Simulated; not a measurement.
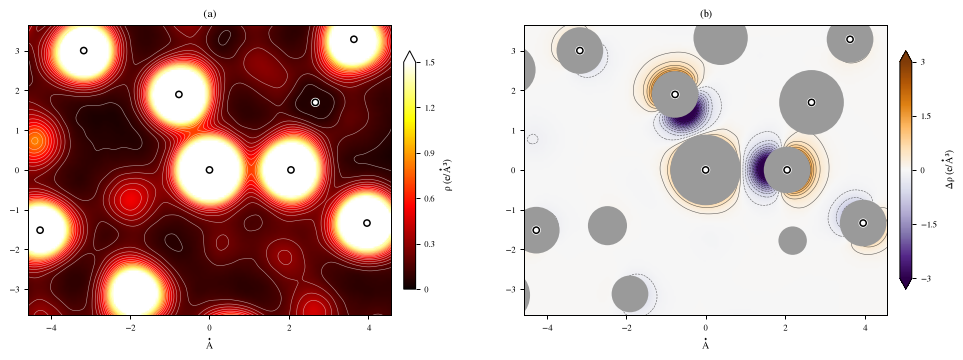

A point defect in Al2O3, in a 40-site supercell (relaxed): (a) valence pseudo-density and (b) its difference from the perfect crystal, on a plane through the defect site (centre) and two of its neighbours; periodic copies of the defect may show near the edges. Circles mark nuclei; grey discs cover the cores in (b).

Host space group R-3c; k mesh 3×3×3, Gaussian smearing of 0.05 eV; spin-polarised. Periodic copies of the defect are only 7.0 Å apart, so its states may overlap. The defect started at one place with small seeded moments; other sites and spin states weren't tried.

The calculation used DFT PBE, scalar-relativistic, plane waves, PAW.

Q: Which defect is it: interstitial Li, interstitial H or Sn on an aluminium site?

A: Sn on an aluminium site: the site holds an atom whose density differs from that of its host twins. Counted by group (filled d shells left out), the cell holds 1 valence electron more than the perfect one, and a moment of 1.0 μB.

Cost: 3 timed runs behind this (inputs of 40 atoms) took 4.7 s to 2.7 min of wall time each, on 4 threads of Intel Xeon Platinum 8488C (Sapphire Rapids). The machines were shared, so the times are rough. The program was a development build.
